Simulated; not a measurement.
A series of calculations on MnHg

Part 1: Vibrations

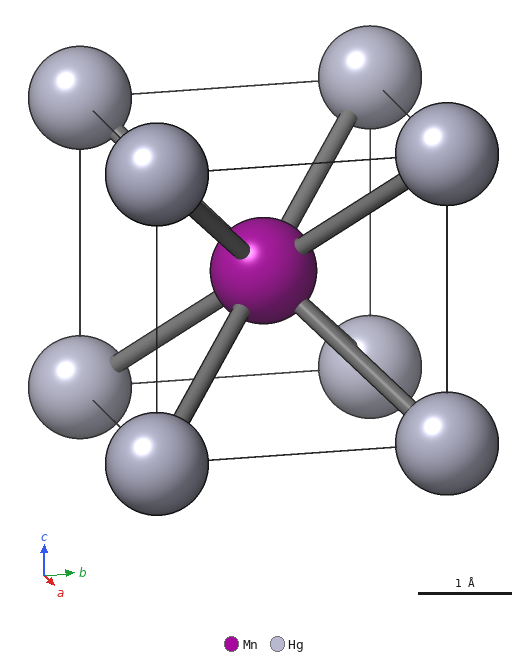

Normal modes of solid MnHg, space group Pm-3m (No. 221), at the zone centre. A ball-and-stick model of the cell of the calculation, seen slightly off an axis.

These are results of DFT PBEsol, scalar-relativistic, plane waves, PAW, not measurements.

Input
```yaml
crystal:
  lattice:
    - [3.2407454081, 0.0, 0.0]
    - [0.0, 3.2407454081, 0.0]
    - [0.0, 0.0, 3.2407454081]
  atoms:
    - { symbol: Mn, position: [0.5, 0.5, 0.5], spin: 4.04 }
    - { symbol: Hg, position: [0.0, 0.0, 0.0] }
basis:
  ecutwfc: 420
kpoints:
  mp_grid: { grid: [12, 12, 12] }
hamiltonian:
  xc: pbesol
scf:
  occupations: { method: gaussian, width: 0.2 }
output:
  eigenvalues: true
  populations: true
magnetization:
  spin_polarized: true
phonons:
  method: dfpt
  eigenvectors: true
```

Launched with:
```bash
dft run input.yaml --threads 1 --pin off --max-ram 3072MiB --backend cpu --events-out ev --progress --plain --runs-dir out
```

The frequencies depend somewhat on the k-mesh and the smearing.

> Give the spectrum at this point.

The calculation's cell holds 2 atoms, so there are 3 optical modes, in 1 level. The optical modes span T₁u. No level is unstable.

| level | symmetry | frequency (cm⁻¹) | activity |
| --- | --- | --- | --- |
| 1 | T₁u | 158 | infrared-active |

In this calculation the crystal has no gap, so free carriers would screen its infrared response.

The displacement patterns (one member of each degenerate set):

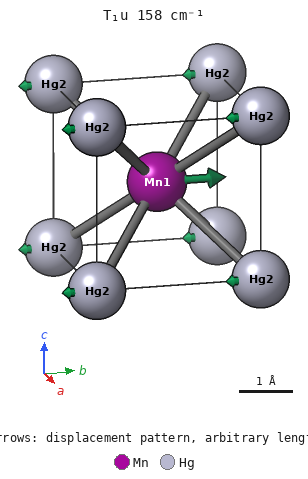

Part 2: Vibrations

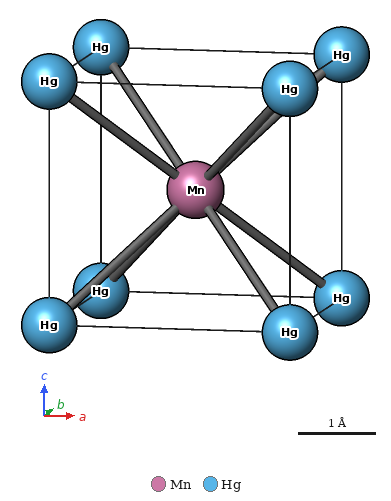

Lattice vibrations of solid MnHg at 0.98 times its rest volume, at the zone centre. The picture is a ball-and-stick view of the cell of the calculation, seen slightly off an axis.

All numbers below come from DFT PBEsol, scalar-relativistic, plane waves, PAW.

Input
```yaml
crystal:
  lattice:
    - [3.2189947836, 0.0, 0.0]
    - [0.0, 3.2189947836, 0.0]
    - [0.0, 0.0, 3.2189947836]
  atoms:
    - { symbol: Mn, position: [0.5, 0.5, 0.5], spin: 3.99 }
    - { symbol: Hg, position: [0.0, 0.0, 0.0] }
basis:
  ecutwfc: 420
kpoints:
  mp_grid: { grid: [12, 12, 12] }
hamiltonian:
  xc: pbesol
scf:
  occupations: { method: gaussian, width: 0.2 }
output:
  eigenvalues: true
  populations: true
magnetization:
  spin_polarized: true
phonons:
  method: dfpt
  eigenvectors: true
```

Command:
```bash
dft run input.yaml --threads 1 --pin off --max-ram 3072MiB --backend cpu --events-out ev --progress --plain --runs-dir out
```

The frequencies depend somewhat on the k-mesh and the smearing.

Question: List the optical modes.

Answer: The calculation's cell holds 2 atoms, so there are 3 optical modes, in 1 level. The optical modes span T₁u. No level is unstable.

```csv
level,symmetry,frequency (cm⁻¹),activity
1,T₁u,166,infrared-active
```

In this calculation the crystal has no gap, so free carriers would screen its infrared response.

The modes drawn as arrows (one member of each degenerate set):

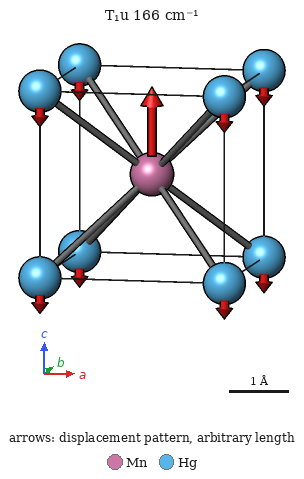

Part 3: One mode

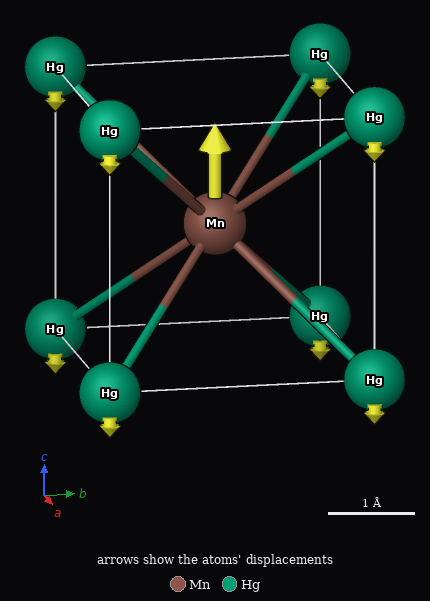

One vibrational mode of a crystal of MnHg relaxed at 8 GPa at the zone centre. The yellow arrows give the relative displacements of the atoms. Style: ball-and-stick. Shown: the cell of the calculation, slightly off an axis.

These are results of DFT PBEsol, scalar-relativistic, plane waves, PAW, not measurements.

Input
```yaml
crystal:
  lattice:
    - [3.1625593148, 0.0, 0.0]
    - [0.0, 3.1625593148, 0.0]
    - [0.0, 0.0, 3.1625593148]
  atoms:
    - { symbol: Mn, position: [0.5, 0.5, 0.5], spin: 3.8 }
    - { symbol: Hg, position: [0.0, 0.0, 0.0] }
basis:
  ecutwfc: 420
kpoints:
  mp_grid: { grid: [14, 14, 14] }
hamiltonian:
  xc: pbesol
scf:
  occupations: { method: gaussian, width: 0.2 }
output:
  eigenvalues: true
  populations: true
magnetization:
  spin_polarized: true
phonons:
  method: dfpt
  eigenvectors: true
```

Run as
```bash
dft run input.yaml --threads 1 --pin off --max-ram 3072MiB --backend cpu --events-out ev --progress --plain --runs-dir out
```

The frequencies depend somewhat on the k-mesh and the smearing.

What mode is this, and where does it lie in the spectrum?

Answer. This is the T₁u mode (triply degenerate; one member of the set is drawn) at 186 cm⁻¹, the only optical level, infrared-active by symmetry. The Mn sublattice moves against the Hg sublattice, along c; the kinetic energy is shared as Mn 79 %, Hg 21 %. In this calculation the crystal has no gap, so free carriers would screen its infrared response.

Part 4: Softest mode

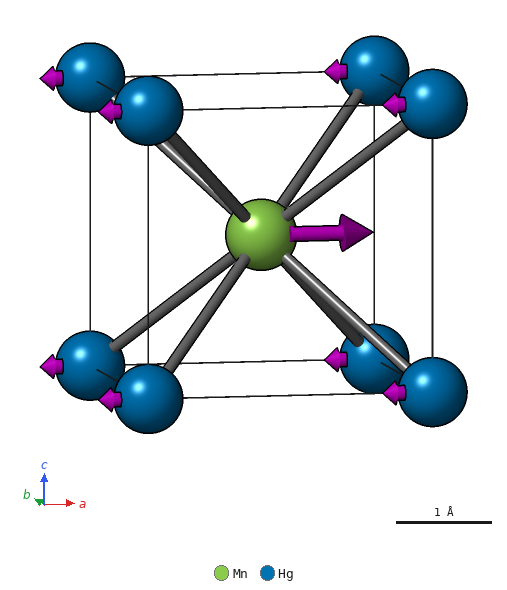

The lowest optical mode of crystalline MnHg relaxed at 25 GPa, space group Pm-3m (No. 221), at the zone centre. The purple arrows give the relative displacements of the atoms. A ball-and-stick model of the cell of the calculation, seen slightly off an axis.

These are results of DFT PBEsol, scalar-relativistic, plane waves, PAW, not measurements. Set-up: plane-wave cutoff 420 eV; k-point mesh 14 × 14 × 14; occupations gaussian; smearing width 0.2 eV; target pressure 25 GPa; collinear spin.

The frequencies depend somewhat on the k-mesh and the smearing.

Is this crystal at a minimum with respect to the drawn distortion?

Yes: this softest mode has a real frequency, and so have all others here. That speaks for this wave vector alone: the rest of the zone isn't judged here. This is the T₁u mode (triply degenerate; one member of the set is drawn) at 228 cm⁻¹, the only optical level, infrared-active by symmetry. The Mn sublattice moves against the Hg sublattice, along a; the kinetic energy is shared as Mn 79 %, Hg 21 %. In this calculation the crystal has no gap, so free carriers would screen its infrared response.

Timing: 4 timed runs behind this (PBEsol phonon) took 87 s to 2.1 min of wall time each, on one thread of Arm Neoverse V1 or Arm Neoverse V2. The hosts were shared with other jobs. The program was a development build.
